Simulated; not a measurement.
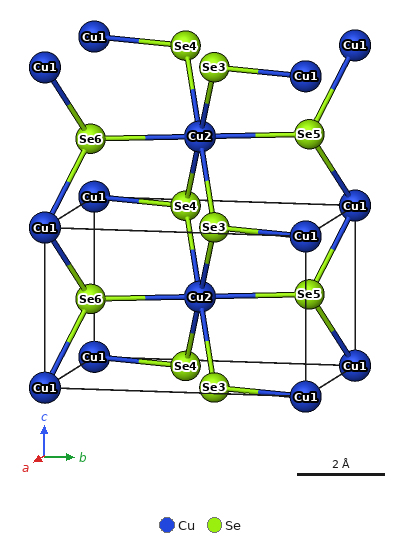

The structure (ball-and-stick view of the cell of the calculation, repeated 1 × 1 × 2, seen slightly off an axis; atoms are numbered from 1 in the order of the input).

# Two runs on CuSe2

System: CuSe2 (Pnnm, 6 atoms in the cell).
Method of the first run: DFT, PBE+U, PAW, plane waves, scalar-relativistic, Ueff = 3.3 eV on Cu d, no spin polarisation.

The structure derives from an entry of the Crystallography Open Database. Text and figures count atoms from 1; the logs count them from 0 in places.

**The input, the first run**
```yaml
crystal:
  lattice:
    - [5.0252, 0.0, 0.0]
    - [0.0, 6.1941, 0.0]
    - [0.0, 0.0, 3.7447]
  atoms:
    - { symbol: Cu, position: [0.0, 0.0, 0.0] }
    - { symbol: Cu, position: [0.5, 0.5, 0.5] }
    - { symbol: Se, position: [0.8165, 0.6151, 0.0] }
    - { symbol: Se, position: [0.1835, 0.3849, 0.0] }
    - { symbol: Se, position: [0.3165, 0.8849, 0.5] }
    - { symbol: Se, position: [0.6835, 0.1151, 0.5] }
hamiltonian:
  xc: pbe
  pseudopotentials: { kind: paw }
  hubbard: { sites: [{ species: Cu, l: d, u_eff: 3.3 }] }
basis:
  ecutwfc: 420
kpoints:
  mp_grid: { grid: [4, 3, 5] }
scf:
  occupations: { method: gaussian, width: 0.05 }
  lower_state_search: "off"
output:
  forces: true
  stress: true
```

Hardware: 2 threads of an x86-64 CPU, shared host.

**Output, shortened to warnings, some set-up lines, iterations and results (the first run)**
```
Basis set: ecut = 420 eV, 2285 PW (Γ), exchange–correlation on 72×90×54 points (8 copies of the dense FFT grid, shifted against one another)
Symmetry: 8 space group operations
k-points: 18 of 60
Initial density: superposition of atomic densities (chi_scale 0.1, normalization cell, long waves of neutral atoms under a Hubbard term (reshape's long-wave potential 0.00 eV rms, cloud 2.52 Å wide))
[...]
SCF iter   1: F=—  HF=-35128.121013 eV  |F-HF|=—  |Δ(HF+E_count)|=         —  Δρ=7.31e-2  dr2=7.40e0  ethr=3.10e-3  ⟨swp⟩=5.8  Hψ=3445  notcnv=0
SCF iter   2: F=—  HF=-35126.865970 eV  |F-HF|=—  |Δ(HF+E_count)|=    1.26e0  Δρ=4.46e-2  dr2=1.48e0  ethr=3.10e-3  ⟨swp⟩=2.8  Hψ=2259  notcnv=0  defer=46
SCF iter   3: F=—  HF=-35126.468395 eV  |F-HF|=—  |Δ(HF+E_count)|=   3.98e-1  Δρ=2.17e-2  dr2=1.08e0  ethr=1.45e-3  ⟨swp⟩=2.1  Hψ=2225  notcnv=0  defer=46
SCF iter   4: F=—  HF=-35126.283062 eV  |F-HF|=—  |Δ(HF+E_count)|=   1.85e-1  Δρ=1.26e-2  dr2=1.87e-1  ethr=1.06e-3  ⟨swp⟩=2.2  Hψ=1353  notcnv=0  defer=46
SCF iter   5: F=—  HF=-35126.273256 eV  |F-HF|=—  |Δ(HF+E_count)|=   9.81e-3  Δρ=3.04e-3  dr2=2.30e-2  ethr=1.83e-4  ⟨swp⟩=2.0  Hψ=2076  notcnv=0  defer=46
SCF iter   6: F=—  HF=-35126.253917 eV  |F-HF|=—  |Δ(HF+E_count)|=   1.93e-2  Δρ=3.42e-3  dr2=1.21e-2  ethr=2.25e-5  ⟨swp⟩=2.0  Hψ=1852  notcnv=0  defer=46
SCF iter   7: F=—  HF=-35126.253194 eV  |F-HF|=—  |Δ(HF+E_count)|=   7.23e-4  Δρ=9.72e-4  dr2=1.16e-3  ethr=1.19e-5  ⟨swp⟩=2.0  Hψ=1350  notcnv=0  defer=46
SCF iter   8: F=—  HF=-35126.253378 eV  |F-HF|=—  |Δ(HF+E_count)|=   1.83e-4  Δρ=2.17e-4  dr2=1.12e-4  ethr=1.13e-6  ⟨swp⟩=2.0  Hψ=1342  notcnv=0  defer=46
SCF iter   9: F=—  HF=-35126.253416 eV  |F-HF|=—  |Δ(HF+E_count)|=   3.86e-5  Δρ=9.21e-5  dr2=1.35e-5  ethr=1.10e-7  ⟨swp⟩=2.0  Hψ=1411  notcnv=0  defer=46
SCF iter  10: F=—  HF=-35126.253412 eV  |F-HF|=—  |Δ(HF+E_count)|=   4.09e-6  Δρ=2.37e-5  dr2=8.07e-7  ethr=1.32e-8  ⟨swp⟩=2.0  Hψ=1411  notcnv=0  defer=46
SCF iter  11: F=-35126.253412 eV  HF=-35126.253412 eV  |F-HF|=1.62e-8  |Δ(HF+E_count)|=   4.02e-7  Δρ=5.51e-6  dr2=4.49e-8  ethr=9.80e-11  ⟨swp⟩=4.0  Hψ=4284  notcnv=0
SCF 1 converged in 11 iterations: F = -35126.253412 eV  dr2 = 4.49e-8
SCF converged after 11 iterations
Free energy (F): -35126.253412 eV
Harris-Foulkes:  -35126.253412 eV  (|F-HF|=1.62e-8)
Internal energy: -35126.246358 eV  (E = F + TS)
E sigma→0 (E₀):  -35126.249885 eV
Entropy (-TS):   -0.007054 eV (-1.176 meV/atom)
Fermi energy:    10.671339 eV
--- Per-component energies (eV) ---
  E_band       = -2357.959465
  E_kinetic    = 1072.516437
  E_local      = -19055.712823  (includes V_loc(G=0)·N_el)
  E_nonlocal   = -1580.580314
  E_hartree    = 8958.793985
  E_xc         = -593.045933
  E_vxc        = -620.131105  (∫ρ·V_xc dr)
  E_hubbard    = 0.777897  (on-site DFT+U / exact-exchange correction)
  E_vhub       = -30.634443  (the Hubbard potential's part of the band-sum identity)
  E_paw        = -10988.887930  (= ΣΔE_a)
  E_vpaw       = -61.025823  (= ΣTr[D̂ρ^β])
  E_aug_tail   = -0.001835  (compensation charges beyond the density's cutoff)
  E_ewald      = -12940.105843
  E_smearing   = -0.007054  (= −TS)
  E_closure    = 0.000000  (closes the sum)
  Σ components = -35126.253412   (vs F -35126.253412, Δ=0.00e0)
--- Forces (eV/Å), atoms counted from 1 ---
  atom   1  Cu    -0.00000000    -0.00000000     0.00000000
  atom   2  Cu     0.00000000     0.00000000     0.00000000
  atom   3  Se    -0.22982208     0.15923362     0.00000000
  atom   4  Se     0.22982208    -0.15923362     0.00000000
  atom   5  Se    -0.22982208    -0.15923362     0.00000000
  atom   6  Se     0.22982208     0.15923362     0.00000000
  max |Σ_I F_I| component: 5.55e-17 eV/Å
--- Stress (GPa, compression-positive) ---
        3.363391       0.000000       0.000000
        0.000000       2.915324       0.000000
        0.000000       0.000000       2.388106
  P = ⅓ Tr σ = 2.8889 GPa (28.889 kbar)
Occupation matrices written to [file]
```

The second run used a changed input.

**The two runs side by side**

```tsv
quantity	the first run	the second run
outcome	converged	converged
free energy per atom (eV)	−5854.3756	−5854.3756
energy per atom, smearing taken to zero (eV)	−5854.3750	−5854.3750
pressure (GPa)	2.89	2.89
largest force (eV/Å)	0.280	0.280
SCF iterations	11	17
irreducible k-points	18	18
plane waves at Γ	2285	2285
net moment of the cell (μB)	–	0.00
absolute moment of the cell (μB)	–	0.00
wall time (shared host)	4 s	6.8 s
```

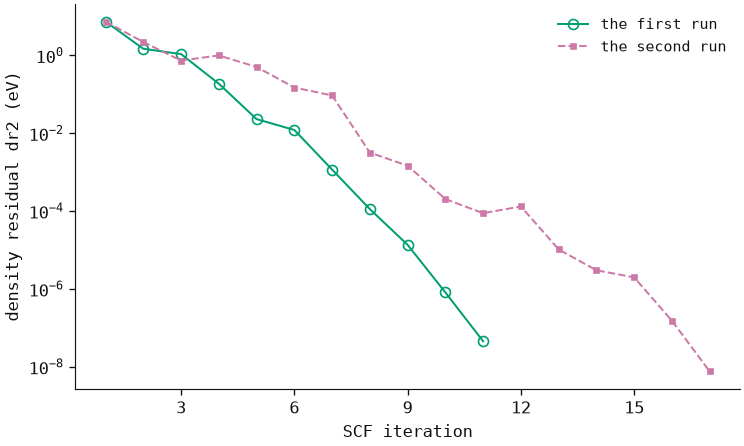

Convergence of the two runs: density residual dr2 against the SCF iteration. The first run takes 11 iterations in all, and the second run takes 17.

What was changed in the input?

The change (lines with − go, lines with + come):
```diff
+magnetization:
+  spin_polarized: true
```

The energy is the same within 0.01 meV per atom. With spin allowed, the absolute moment of the cell comes to 0.00 μB. No starting moments were typed, and not all magnetic orders were tried. The SCF takes 17 iterations against 11.

**Output, shortened to warnings, some set-up lines, iterations and results (the second run)**
```
Basis set: ecut = 420 eV, 2285 PW (Γ), exchange–correlation on 72×90×54 points (8 copies of the dense FFT grid, shifted against one another)
Symmetry: 8 space group operations
k-points: 18 of 60
Initial density: superposition of atomic densities (chi_scale 0.1, normalization cell, long waves kept (reshape's long-wave potential 0.00 eV rms))
[...]
SCF iter   1: F=—  HF=-35128.126184 eV  |F-HF|=—  |Δ(HF+E_count)|=         —  Δρ=3.66e-2 (↑3.66e-2 ↓3.66e-2)  dr2=7.42e0  dr2_m=0.00e0  M=0.000 μB ∫|m|=0.000 μB  β_m=0.30  …
SCF iter   2: F=—  HF=-35126.856133 eV  |F-HF|=—  |Δ(HF+E_count)|=    1.27e0  Δρ=1.55e-2 (↑1.55e-2 ↓1.55e-2)  dr2=2.20e0  dr2_m=0.00e0  M=0.000 μB ∫|m|=0.000 μB  β_m=0.36  …
SCF iter   3: F=—  HF=-35124.533491 eV  |F-HF|=—  |Δ(HF+E_count)|=    2.32e0  Δρ=2.64e-2 (↑2.31e-2 ↓2.64e-2)  dr2=7.38e-1  dr2_m=5.65e-1  M=2.835 μB ∫|m|=2.909 μB  …
SCF iter   4: F=—  HF=-35126.223465 eV  |F-HF|=—  |Δ(HF+E_count)|=         —  Δρ=1.98e-2 (↑1.98e-2 ↓1.97e-2)  dr2=9.96e-1  dr2_m=3.03e-1  M=0.642 μB ∫|m|=0.714 μB  β_m=0.36  …
SCF iter   5: F=—  HF=-35126.221278 eV  |F-HF|=—  |Δ(HF+E_count)|=   2.19e-3  Δρ=1.56e-2 (↑1.56e-2 ↓1.20e-2)  dr2=5.04e-1  dr2_m=1.33e-1  M=0.567 μB ∫|m|=0.626 μB  β_m=0.68  …
[... 8 lines ...]
SCF iter  14: F=—  HF=-35126.253411 eV  |F-HF|=—  |Δ(HF+E_count)|=   4.24e-7  Δρ=1.92e-5 (↑1.92e-5 ↓1.92e-5)  dr2=3.00e-6  dr2_m=0.00e0  M=0.000 μB ∫|m|=0.000 μB  β_m=0.71  …
SCF iter  15: F=—  HF=-35126.253412 eV  |F-HF|=—  |Δ(HF+E_count)|=   1.14e-6  Δρ=1.86e-5 (↑1.86e-5 ↓1.86e-5)  dr2=1.97e-6  dr2_m=0.00e0  M=0.000 μB ∫|m|=0.000 μB  β_m=0.85  …
SCF iter  16: F=—  HF=-35126.253412 eV  |F-HF|=—  |Δ(HF+E_count)|=   3.90e-7  Δρ=5.08e-6 (↑5.08e-6 ↓5.08e-6)  dr2=1.51e-7  dr2_m=0.00e0  M=0.000 μB ∫|m|=0.000 μB  β_m=0.93  …
SCF iter  17: F=-35126.253412 eV  HF=-35126.253412 eV  |F-HF|=1.94e-9  |Δ(HF+E_count)|=   5.33e-8  Δρ=8.05e-7 (↑8.05e-7 ↓8.05e-7)  dr2=7.52e-9  dr2_m=0.00e0  M=0.000 μB …
SCF 1 converged in 17 iterations: F = -35126.253412 eV  dr2 = 7.52e-9
SCF converged after 17 iterations
Magnetization: 0.0000 μB (51.0000 up, 51.0000 down)
Absolute magnetization: 0.0000 μB (∫|ρ↑−ρ↓|)
Spin contamination: 0.0000 ħ² per cell (⟨S²⟩ above its minimum at these occupations)
Per-site moments (μB) at R_I (Å): [(0.0, 1.0544430499265052), (0.0, 1.0544430499265052), (0.0, 0.9616109478109652), (0.0, 0.9616109478109652), (0.0, 0.9616109478109652), (0.0, 0.9616109478109652)]
Free energy (F): -35126.253412 eV
Harris-Foulkes:  -35126.253412 eV  (|F-HF|=1.94e-9)
Internal energy: -35126.246359 eV  (E = F + TS)
E sigma→0 (E₀):  -35126.249886 eV
Entropy (-TS):   -0.007054 eV (-1.176 meV/atom)
Fermi energy:    10.671273 eV
--- Per-component energies (eV) ---
  E_band       = -2357.975936
  E_kinetic    = 1072.516509
  E_local      = -19055.733506  (includes V_loc(G=0)·N_el)
  E_nonlocal   = -1580.582165
  E_hartree    = 8958.812069
  E_xc         = -593.045738
  E_vxc        = -620.130778  (∫ρ·V_xc dr)
  E_hubbard    = 0.777865  (on-site DFT+U / exact-exchange correction)
  E_vhub       = -30.634589  (the Hubbard potential's part of the band-sum identity)
  E_paw        = -10988.883715  (= ΣΔE_a)
  E_vpaw       = -61.031914  (= ΣTr[D̂ρ^β])
  E_aug_tail   = -0.001835  (compensation charges beyond the density's cutoff)
  E_ewald      = -12940.105843
  E_smearing   = -0.007054  (= −TS)
  E_closure    = -0.000000  (closes the sum)
  Σ components = -35126.253412   (vs F -35126.253412, Δ=0.00e0)
--- Forces (eV/Å), atoms counted from 1 ---
  atom   1  Cu    -0.00000000     0.00000000     0.00000000
  atom   2  Cu     0.00000000     0.00000000     0.00000000
  atom   3  Se    -0.22980161     0.15922621     0.00000000
  atom   4  Se     0.22980161    -0.15922621     0.00000000
  atom   5  Se    -0.22980161    -0.15922621     0.00000000
  atom   6  Se     0.22980161     0.15922621     0.00000000
  max |Σ_I F_I| component: 2.78e-17 eV/Å
--- Stress (GPa, compression-positive) ---
        3.363494       0.000000       0.000000
        0.000000       2.915612       0.000000
        0.000000       0.000000       2.388289
  P = ⅓ Tr σ = 2.8891 GPa (28.891 kbar)
Occupation matrices written to [file]
```

For the second run: Warnings: spin is on but no starting moments are given.
